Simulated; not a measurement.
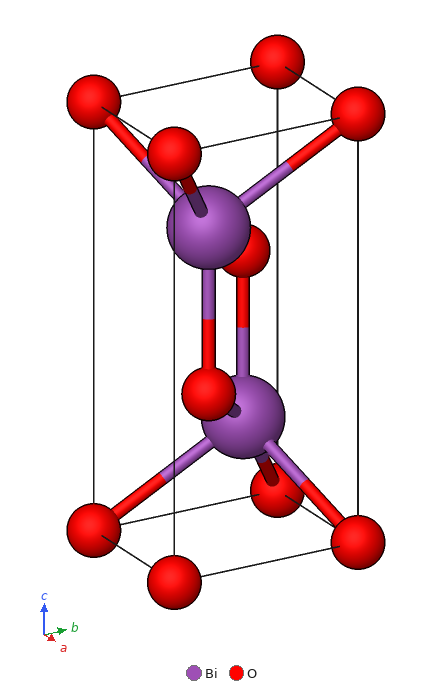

Structure drawing (ball-and-stick), viewed slightly off an axis. The conventional unit cell is drawn as a box.

Bi₂O₃, space group P-3m1 (No. 164), a = 3.85 Å, b = 3.85 Å, c = 6.22 Å, α = 90.00°, β = 90.00°, γ = 120.00°.

Computational set-up: unnamed code, DFT PBEsol, scalar-relativistic, plane waves, PAW, plane waves up to 420 eV, k-grid 9×9×6, Gaussian smearing of 0.05 eV, no spin polarisation.

What is the band gap, if any?

Answer. A semiconductor at this level, with a gap of 1.16 eV on the k-mesh (the true edges may lie between mesh points, so the gap can be somewhat smaller).

How far is the cell from zero pressure?

Answer. The computed pressure is -6.2 GPa (stretched: it would shrink). The stress isn't hydrostatic: its largest component is 7.9 GPa in size.

Its origin is a structure listed in the Materials Project. The cell was then strained or its atoms displaced on purpose. A calculation with the program used it as input.

At this level of theory the cell isn't at rest (stretched, at -6 GPa), so its distances can differ from those at equilibrium, the more so the softer the solid.

Timing: the PBEsol single point behind this (5 atoms in its input) took 8.3 s of wall time on one thread (processor not recorded). The program was a development build.
